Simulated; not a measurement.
CaSnF6 (space group R-3, No. 148). Coordinates: the input geometry of an electronic-structure calculation (not necessarily at equilibrium).

```
Ca Sn F
1.0
     5.79822    0.00000    0.00000
    -2.89911    5.02141    0.00000
     0.00000    0.00000   14.64921
Ca Sn F
3 3 18
Direct
  0.00000 0.00000 0.00000
  0.66667 0.33333 0.33333
  0.33333 0.66667 0.66667
  0.33333 0.66667 0.16667
  0.00000 0.00000 0.50000
  0.66667 0.33333 0.83333
  0.10657 0.75011 0.08880
  0.64353 0.89343 0.08880
  0.41677 0.97687 0.24454
  0.02313 0.43991 0.24454
  0.56009 0.58323 0.24454
  0.24989 0.35647 0.08880
  0.77324 0.08344 0.42213
  0.31020 0.22676 0.42213
  0.08344 0.31020 0.57787
  0.68980 0.77324 0.57787
  0.22676 0.91656 0.57787
  0.91656 0.68980 0.42213
  0.43991 0.41677 0.75546
  0.97687 0.56009 0.75546
  0.75011 0.64353 0.91120
  0.35647 0.10657 0.91120
  0.89343 0.24989 0.91120
  0.58323 0.02313 0.75546
```

Analyse the octahedral framework, with x, y, z the pseudocubic axes in the order of the Glazer symbol.

Ca and Sn at the centres, F at the shared corners, nothing in the cavities: a perovskite-type framework of corner-sharing octahedra with the large cavities empty (ReO3 type).

About x: out of phase, 8.1°; about y: out of phase, 8.1°; about z: out of phase, 8.1°. Glazer symbol a⁻a⁻a⁻ (angles are the components of the best-fitting rigid rotation, averaged over the octahedra).

Ca–F–Sn angles along x: 157.2°; along y: 157.2°; along z: 157.2°.

Ca and Sn are ordered in the rock-salt pattern: every octahedron is linked to six of the other kind.

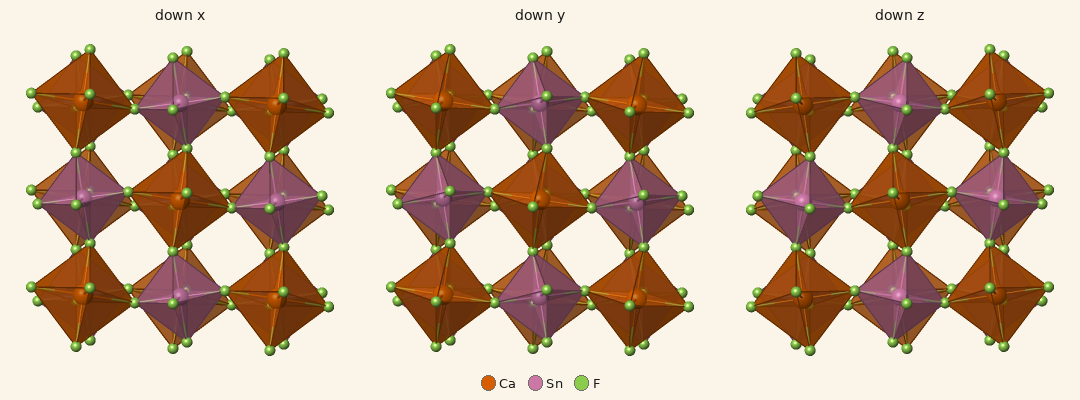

Blocks of 3 × 3 × 3 octahedra, seen down the three pseudocubic axes x, y and z (centre-to-centre directions).

Timing: the PBEsol single point behind this (16 atoms in its input) took 2.2 s (wall time) on 4 threads of Intel Xeon Platinum 8259CL (Skylake/Cascade Lake), with a peak memory of 0.59 GiB. Command: `dft run input.yaml --threads 4 --pin off --max-ram 5120MiB --backend cpu --events-out ev --progress --plain --runs-dir out`. The host was shared, and the program was a development build.
